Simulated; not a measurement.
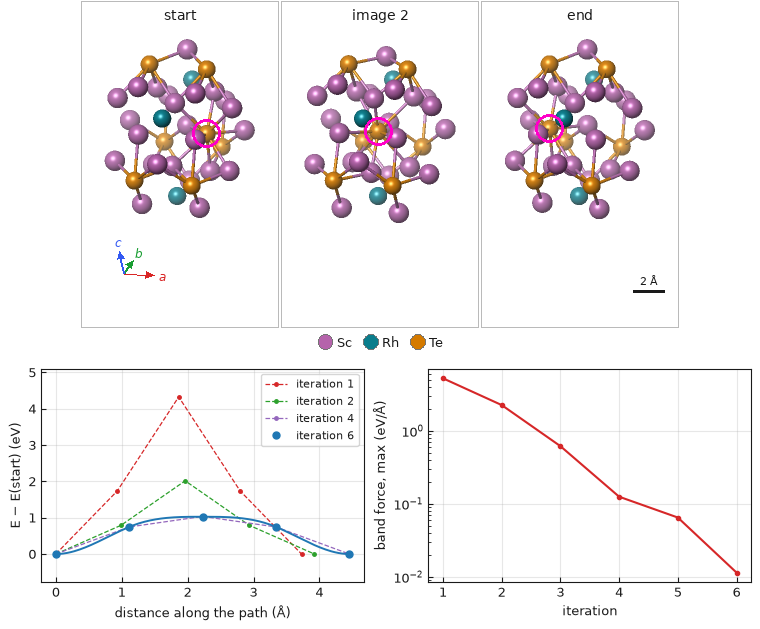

NEB run on a defect cell of composition Sc12Te3Rh2 with a Te vacancy (17 atoms in the cell). Images are numbered from 0 (start) to 4 (end). The plot follows the band through its iterations. A ball-and-stick model of the atoms within 5.5 Å of the middle of the path, seen slightly off an axis. The moving atom is ringed, with any periodic copies. Bonds to atoms that aren't drawn are left out.

The calculation used DFT, PAW plane waves, PBE. Run with plane-wave cutoff 420 eV; k-point mesh 2 × 2 × 2; cold smearing 0.15 eV; 3 movable images; climbing image; force threshold 0.05 eV/Å; iteration limit 40.

Q: Judge this run.

A: The run is converged, with reservations. The band converged in 6 iterations. The largest component of the band force went from 5.3 to 0.011 eV/Å. The climbing image converged on the top of the path. Its curvatures weren't checked. The first iteration put the highest image at 4.33 eV. The barrier is about 1.03 eV in both directions, with image 2 at the top; the ends have the same energy.

Limits of the set-up: the k-point mesh may be coarse for a cell with partly filled bands; the periodic images lie only 7.7 Å apart, so the values are limited by the cell's size.

Cost: 4 min on 4 threads of Arm Neoverse V1 (shared host), peak memory 2.4 GiB.
